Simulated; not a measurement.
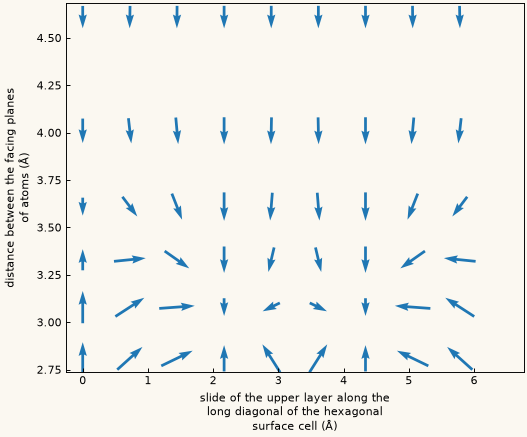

A bilayer of two ZrSe₂ sheets (1T type), the upper one turned by 180 degrees about the normal (6 atoms in the cell). The upper layer of a bilayer is slid along a line and lifted, both layers rigid. First axis: slide of the upper layer along the long diagonal of the hexagonal surface cell, from Se4 above Se3. Second axis: distance between the facing planes of atoms. Grid: 9 × 6 points; 30 points were computed and 24 follow by symmetry. Points are written as (first, second). Theory: DFT PBE+D3(BJ), scalar-relativistic, plane waves, PAW. Settings: cutoff 420 eV, k-mesh 9×9×1, gaussian smearing 0.05 eV, no spin polarisation.

The picture shows arrows along the force (downhill), their lengths compressed.

The arrows alone are given. Where are the wells?

Answer. The arrows converge at about (2.17 Å, 2.97 Å); about (4.34 Å, 2.96 Å) (read from the interpolated surface).

The energy map of the same scan:

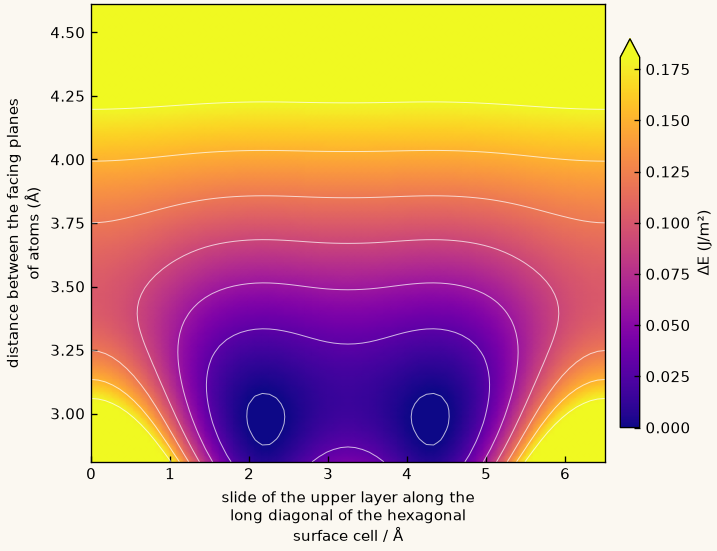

Energies are in J/m², from the lowest grid point; between grid points the surface is interpolated.

PAW datasets: the set soft_1.

The run behind this (6 atoms in its input) took 18 min on 2 threads of Arm Neoverse N1. The command was `dft run input.yaml --threads 2 --pin off --max-ram 6144MiB --backend cpu --events-out ev --progress --plain --runs-dir out`. The host was shared with other jobs. The program was a development build.
